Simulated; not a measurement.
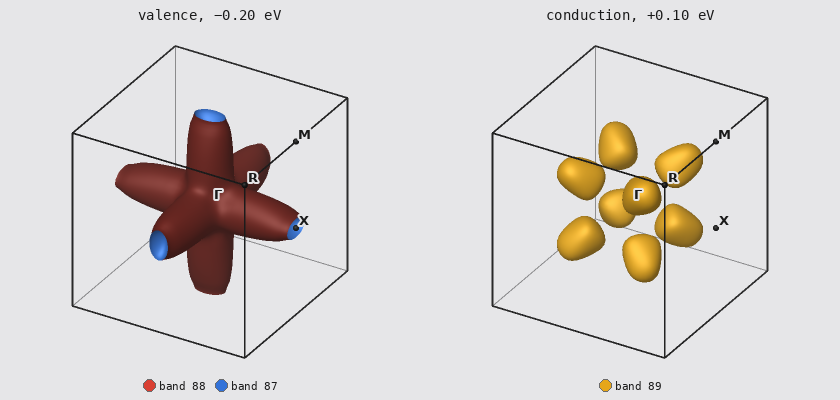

ZnSe₂ (space group Pa-3, No. 205): constant-energy surfaces at both band edges (energies from each edge).

Level of theory: DFT PBE, scalar-relativistic, plane waves, PAW; levels and slopes on a dense k mesh at the converged density. No spin polarisation. Mesh 16×16×16, interpolated with the band slopes. Unrelaxed database geometry. The cell comes from a database of computed structures, not from a measurement.

Masses come from a second pass at points close to the extrema; at the energies drawn a band may no longer be parabolic.

> What kind of gap has this crystal, and what size does the calculation give?

The gap is indirect, 0.71 eV at this level of theory, which underestimates gaps and can reorder valleys that lie close.

> Give the valleys and their effective masses.

Valence band (extrema up to 0.20 eV from the edge): one maximum at Γ, two bands meeting there, with masses of 0.20 and over 10 mₑ for the two bands, each the same along x, y and z. Band 88 forms the valence edge; band 87 meets it there. The surfaces also take in X, where this band lies 0.15 eV below its edge.
Conduction band (extrema up to 0.10 eV from the edge): eight equivalent minima on the Γ–R line, principal masses 0.30, 0.30 and 0.50 mₑ. Band 89 forms the conduction edge.

Where one band's surface lies inside another's, the outer one hides all or part of it.

Spin-orbit coupling, left out here, can change the gap, its kind, the place of the band edges and the masses, since the compound holds Se.

The run (self-consistency and the dense mesh) took 3.9 min on 4 threads of Arm Neoverse N1, on a shared host, peak memory 2.8 GiB.
